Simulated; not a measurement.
Run report: In24As23F, single-point calculation (part 1 of 2)

The run: single-point calculation of In24As23F (defect cell, 48 atoms in the cell). Method and program: DFT PBE, scalar-relativistic, plane waves, PAW, spin-polarised.

The structure derives from a Materials Project entry.

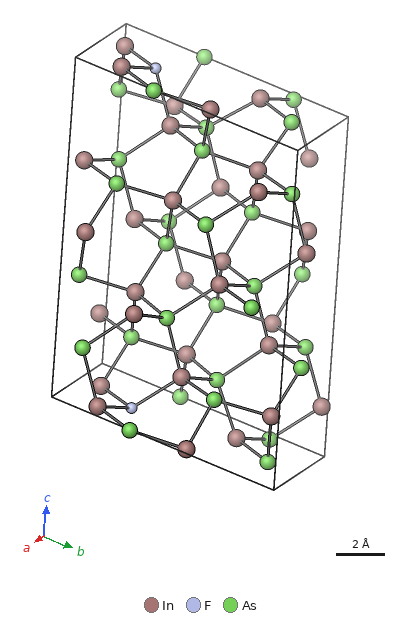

**Figure 1.** The structure (ball-and-stick view of the cell of the calculation, seen slightly off an axis). An atom can appear more than once, as a periodic image. Near neighbours in the periodic cell (some may lie outside the picture): In has 3 As at 2.63 to 2.67 Å and 1 F at 2.53 to 2.57 Å; In has 4 As at 2.62 to 2.69 Å; F has 4 In at 2.53 to 2.57 Å; As has 4 In at 2.62 to 2.69 Å.

### Input file
```yaml
crystal:
  lattice:
    - [-6.4671, 3.733782, 7.088786]
    - [6.4671, -3.733782, 7.088786]
    - [6.4671, 11.201345, -7.088785]
  atoms:
    - { symbol: In, position: [0.4214238021, 0.0903129711, 0.0002602074] }
    - { symbol: In, position: [0.9212316522, 0.5888642076, 9.18583e-05] }
    - { symbol: In, position: [0.7543820326, 0.9142505353, 0.169641453] }
    - { symbol: In, position: [0.2446248635, 0.418280291, 0.1651008408] }
    - { symbol: In, position: [0.08437624, 0.7494702468, 0.3316132305] }
    - { symbol: In, position: [0.5860745892, 0.2468389742, 0.335564238] }
    - { symbol: In, position: [0.4191619854, 0.5811526285, 0.5010323364] }
    - { symbol: In, position: [0.9179788095, 0.0800394835, 0.4989486744] }
    - { symbol: In, position: [0.7529429628, 0.4180433508, 0.6686206839] }
    - { symbol: In, position: [0.2506645641, 0.9114286719, 0.6645891093] }
    - { symbol: In, position: [0.0796107194, 0.2530515078, 0.8348919412] }
    - { symbol: In, position: [0.584705722, 0.7448846216, 0.8303751068] }
    - { symbol: In, position: [0.8203330942, 0.1664994722, 0.0002185187] }
    - { symbol: In, position: [0.336330564, 0.6806976263, 7.009e-05] }
    - { symbol: In, position: [0.1680303815, 0.0077950882, 0.1659348566] }
    - { symbol: In, position: [0.6610978349, 0.4901092874, 0.1595649612] }
    - { symbol: In, position: [0.4951058634, 0.827541782, 0.3294211969] }
    - { symbol: In, position: [0.0033502532, 0.3359224155, 0.3364651592] }
    - { symbol: In, position: [0.8307801264, 0.6638846352, 0.4961911541] }
    - { symbol: In, position: [0.3347100643, 0.1679075785, 0.5040613881] }
    - { symbol: In, position: [0.1656739911, 0.4982178236, 0.670551029] }
    - { symbol: In, position: [0.6669960346, -0.0004300273, 0.663652787] }
    - { symbol: In, position: [0.5015180016, 0.331091661, 0.8404449666] }
    - { symbol: In, position: [0.0022515401, 0.842281702, 0.8343886014] }
    - { symbol: F, position: [0.6012917116, 0.2689150701, 0.0018464352] }
    - { symbol: As, position: [0.1061643428, 0.7773804232, 8.8801e-05] }
    - { symbol: As, position: [0.9355262573, 0.1067992509, 0.1677859245] }
    - { symbol: As, position: [0.4339103822, 0.5978743381, 0.1581394787] }
    - { symbol: As, position: [0.2705503255, 0.9400370175, 0.3325073446] }
    - { symbol: As, position: [0.7690516847, 0.4305892035, 0.3275758336] }
    - { symbol: As, position: [0.6036579562, 0.7681532455, 0.4981458996] }
    - { symbol: As, position: [0.105498363, 0.2699766347, 0.5019678373] }
    - { symbol: As, position: [0.9382337667, 0.6078337796, 0.667875666] }
    - { symbol: As, position: [0.4416391012, 0.1031678001, 0.6726366468] }
    - { symbol: As, position: [0.2756826842, 0.439824498, 0.8418966654] }
    - { symbol: As, position: [0.7678245197, 0.9393042363, 0.8324118127] }
    - { symbol: As, position: [0.0091881186, 0.3540072664, -3.29931e-05] }
    - { symbol: As, position: [0.5312546745, 0.8656446794, 2.52425e-05] }
    - { symbol: As, position: [0.3594134207, 0.1954277113, 0.1667128156] }
    - { symbol: As, position: [0.8507596868, 0.6800191465, 0.1638338881] }
    - { symbol: As, position: [0.6851884208, 0.0163447388, 0.3332624198] }
    - { symbol: As, position: [0.1888517611, 0.5226632539, 0.3345730999] }
    - { symbol: As, position: [0.0200831838, 0.851182995, 0.4984221704] }
    - { symbol: As, position: [0.5218423947, 0.3529015364, 0.5017948686] }
    - { symbol: As, position: [0.3519622556, 0.6831196326, 0.6666961414] }
    - { symbol: As, position: [0.8543537726, 0.1881726656, 0.6654831394] }
    - { symbol: As, position: [0.6870665734, 0.5165294124, 0.8363397438] }
    - { symbol: As, position: [0.1931780784, 0.0288951635, 0.8336048075] }
magnetization:
  spin_polarized: true
basis:
  ecutwfc: 420
  fft_grid_basis: typed
kpoints:
  mp_grid: { grid: [1, 1, 1] }
hamiltonian:
  xc: pbe
  pseudopotentials: { kind: paw }
scf:
  occupations: { method: gaussian, width: 0.05 }
  n_extra_bands: 18
output:
  forces: true
  stress: false
  eigenvalues: true
  bader: false
  write_density: false
  volumetric_format: npy
  populations: true
  band_densities:
    - { e_range: [-0.92, -0.31] }
    - { e_range: [0.31, 0.92] }
    - { e_range: [0.29, 0.35] }
    - { e_range: [-0.46, -0.29] }
    - { e_range: [-1.44, -0.92] }
    - { e_range: [0.82, 1.8] }
  dos:
    e_range: [-30, 8]
    de: 0.02
    method: { smearing: { sigma: 0.03, scheme: gaussian } }
    projected: { site_lists: { As: [As], F: [F], In: [In] } }
checkpoint:
  read: start.run
  write: ck
  compress: false
  write_wavefunctions: false
  write_every: 100000
```

Machine: 8 threads of Arm Neoverse V2, 24 GiB of memory available, shared host.

Launch command:
```bash
dft run input.yaml --threads 8 --pin off --max-ram 16384MiB --backend cpu --events-out ev --progress --plain --runs-dir out
```

### Log
```
Warning: checkpoint.read: spin seed differs: saved 67a2d27c9606…, current 083a080d8c0e…; the loaded state replaces the seed-built initial guess (but the starting_ns of a DFT+U solve that opens without the state's occupation matrices), so the run may converge into the producing seed's basin, or, where the symmetry group that follows from this deck's starting moments and starting_ns does not hold the saved magnetisation, lose that magnetisation at its first build. Where atoms have moved since the state was saved, this difference can also decide whether moments are moved with them. A self-consistent run of this deck without the state starts from its starting moments and, under a DFT+U term, its starting_ns
scf.n_extra_bands = 18 over 332 filled bands (N_el = 664.0): the run solves 350 bands
Engine: dft, aarch64-unknown-linux-gnu
Pseudopotentials: kind: paw
Pseudopotential: In, paw, valence charge 13, recommended cutoff 420 eV (normal), In.paw
Pseudopotential: F, paw, valence charge 7, recommended cutoff 420 eV (normal), F.paw
Pseudopotential: As, paw, valence charge 15, recommended cutoff 420 eV (normal), As.paw
Functional definition: PBE
  parameter kappa = 0.804
  parameter beta = 0.06672455060314922
  exchange = pbe_x(kappa = kappa, mu = beta*pi^2/3)
  correlation = pbe_c(beta = beta)
Crystal: 48 atoms, lattice volume = 1369.369 Å³
Basis set: ecut = 420 eV, 26801 PW (Γ), exchange–correlation on 144×144×200 points (8 copies of the dense FFT grid, shifted against one another)
Bands: 350, of which v1, the nominal top of the filled ones, is band 332 counted from 1 (331 counted from 0)
Symmetry: 1 space group operations
Space group: P1 (ITA 1), of the structure as read, at distance tolerance 1.1e-4 Å
k-points: 1
Non-local potential: In, projectors of the file, l = 0: 2, l = 1: 2, l = 2: 2, l = 3: 2
Non-local potential: F, projectors of the file, l = 0: 2, l = 1: 2, l = 2: 1
Non-local potential: As, projectors of the file, l = 0: 2, l = 1: 2, l = 2: 3, l = 3: 1
PAW form: soft (Blöchl's): semilocal exchange-correlation on the pseudo side does not see the compensation charge
PAW one-centre angular grid: In, 590 points (default); XC on 64 Gauss nodes
PAW one-centre angular grid: F, 110 points (default); XC on 64 Gauss nodes
PAW one-centre angular grid: As, 590 points (default); XC on 64 Gauss nodes
Initial density: read from a saved state, or passed on in memory by an earlier SCF of this step, an earlier step, the calling program or the single point that the run made first
Stability of the state it starts from, as read at its close in the collinear treatment: not read negative (Ritz values of 1 − χ₀K, real part plus size of imaginary part, from 0.89 to 0.97, by its mixing steps under no symmetry); its run was given moments
Initial wavefunctions: pseudopotential atomic-orbital guess
Functional: x = pbe(κ = 0.804, μ = 0.2195149727645171), c = pbe(β = 0.06672455060314922)
iter 1 solved again at ethr=1.98e-8 eV; its pass at ethr=3.10e-3 eV (dr2=1.32e-4 eV) is discarded
SCF iter   1: F=—  HF=-246857.922682 eV  |F-HF|=—  |Δ(HF+E_count)|=         —  Δρ=7.87e-7 (↑7.42e-7 ↓7.87e-7)  dr2=7.40e-8  dr2_m=5.65e-10  M=0.000 μB ∫|m|=0.000 μB  β_m=0.30  ethr=1.98e-8  ⟨swp⟩=4.0  Hψ=4748  notcnv=0
preconditioner: auto → Resta (q_TF=auto, 2.418 Å⁻¹)  ε∞=4.0  [insulator: Δε(μ)=0.647 eV  Ē_g=11.959 eV  σ=0.050 eV  W_gap=1.00  n_scr=316 (ndim 8)  ℏωp=20.9 eV  f_vac=0.096  D(μ)=0.00/eV (n_scr^D=0)  ε∞_Penn≈4.0]
spin=Collinear: Resta preconditioning applied to the charge; magnetization (m = ρ↑ − ρ↓) channel mixes plain (no charge-response kernel on spin).
SCF iter   2: F=—  HF=-246857.923212 eV  |F-HF|=—  |Δ(HF+E_count)|=   5.30e-4  Δρ=5.44e-7 (↑5.37e-7 ↓5.44e-7)  dr2=2.64e-8  dr2_m=2.85e-10  M=0.000 μB ∫|m|=0.000 μB  β_m=0.48  ethr=1.11e-11  ⟨swp⟩=7.0  Hψ=2942  notcnv=0
SCF iter   3: F=-246857.923212 eV  HF=-246857.923212 eV  |F-HF|=1.43e-8  |Δ(HF+E_count)|=   3.09e-8  Δρ=2.94e-7 (↑2.89e-7 ↓2.94e-7)  dr2=7.13e-9  dr2_m=3.03e-11  M=0.000 μB ∫|m|=0.000 μB  ethr=3.97e-12  ⟨swp⟩=1.0  Hψ=1842  notcnv=0
SCF 1 converged in 3 iterations: F = -246857.923212 eV  dr2 = 7.13e-9
  greatest PAW one-centre occupation: 0.999 electrons in one spin orbital (limit 2), on the As atom at site 34 (counted from 0), in its partial waves of l = 2
NSCF: frozen V_eff on 1 k-points
SCF converged after 3 iterations
Magnetization: 0.0000 μB (332.0000 up, 332.0000 down)
Absolute magnetization: 0.0000 μB (∫|ρ↑−ρ↓|, with the PAW one-centre terms)
Spin contamination: 0.0000 ħ² per cell (⟨S²⟩ above its minimum at these occupations)
Per-site moments (μB) at R_I (Å): [(4.787295963993436e-8, 1.0436141095228824), (-2.6570668113142823e-8, 1.0830538789015387), (-3.063159008716867e-8, 1.0893072535633515), (-2.985490743073696e-8, 1.0884165400425279), (-1.479745184312024e-8, 1.0843611611397208), (-2.111831351032742e-8, 1.0832716035616923), (-5.7663333011347906e-9, 1.084270401062793), (-6.590035294588001e-9, 1.084244286723579), (-1.627393366736655e-8, 1.0844030480687767), (-2.1616785622913693e-8, 1.0832970114113851), (-2.922727967122951e-8, 1.0883254709753727), (-2.992284952117206e-8, 1.0892061904046144), (5.4985914302068134e-8, 1.0488822581974075), (-3.051763002770939e-8, 1.079848333181803), (-2.7857525884037323e-8, 1.0905055683521945), (5.27674771636638e-8, 1.0417263558795913), (-2.1077036359591154e-8, 1.0915971530613975), (-2.340702847805118e-8, 1.0840922894859646), (-1.2696090361290405e-8, 1.0841339031255186), (-1.4453804976108945e-8, 1.0840594668493817), (-2.0443604293575697e-8, 1.0915843500015083), (-2.3906936502122107e-8, 1.084084490778315), (5.1570867163866305e-8, 1.058998898140678), (-2.7180500722234772e-8, 1.0905160469841861), (-5.443486144919277e-8, 1.0417263558795913), (-2.617922600522698e-8, 1.079848333181803), (1.0920051485532747e-7, 1.094043018022189), (9.703768954087237e-8, 1.0879678303551972), (1.0355148113795674e-7, 1.0915971530613975), (9.535086739057867e-8, 1.0840922894859646), (-2.8082677401844933e-9, 1.0841339031255186), (-3.5581094388162154e-9, 1.0840594668493817), (1.0701588018456991e-7, 1.0915843500015083), (1.0203006569902038e-7, 1.084084490778315), (9.32875843182235e-8, 1.0873645016011761), (1.0787882118793306e-7, 1.0942883316800964), (6.76396733629686e-8, 1.0830538789015387), (9.73771348904983e-8, 1.0835067917359185), (5.9356359912857854e-8, 1.0880321553292938), (6.354830805772127e-8, 1.089075130391028), (-2.9959659363154063e-9, 1.0832716035616923), (-1.0312684427351637e-8, 1.0843611611397208), (8.716529144798841e-9, 1.084244286723579), (8.577440173799563e-9, 1.084270401062793), (-6.574117873710657e-9, 1.0832970114113851), (-1.0344013635310497e-8, 1.0844030480687767), (6.160907019258449e-8, 1.0890556426662161), (6.09246842411161e-8, 1.0881538171612188)]
Free energy (F): -246857.923212 eV
Harris-Foulkes:  -246857.923212 eV  (|F-HF|=1.43e-8)
Internal energy: -246857.923212 eV  (E = F + TS)
E sigma→0 (E₀):  -246857.923212 eV
Fermi energy:    7.499221 eV
--- Per-component energies (eV) ---
  E_band       = -7574.747335
  E_kinetic    = 8405.263258
  E_local      = -78772.810687  (includes V_loc(G=0)·N_el)
  E_nonlocal   = -6538.028061
  E_hartree    = 37825.640525
  E_xc         = -7062.958432
  E_vxc        = -4300.251695  (∫ρ·V_xc dr)
  E_paw        = -142134.408306  (= ΣΔE_a)
  E_vpaw       = -2020.199212  (= ΣTr[D̂ρ^β])
  E_aug_tail   = 0.002847  (compensation charges beyond the density's cutoff)
  E_ewald      = -58580.624356
  E_smearing   = -0.000000  (= −TS)
  E_closure    = 0.000000  (closes the sum)
  Σ components = -246857.923212   (vs F -246857.923212, Δ=0.00e0)
```

The run behind this (48 atoms in its input, 3 SCF iterations) took 29 s (wall time) on 8 threads of Arm Neoverse V2. The machine was shared, so the time is rough. The program was a development build.
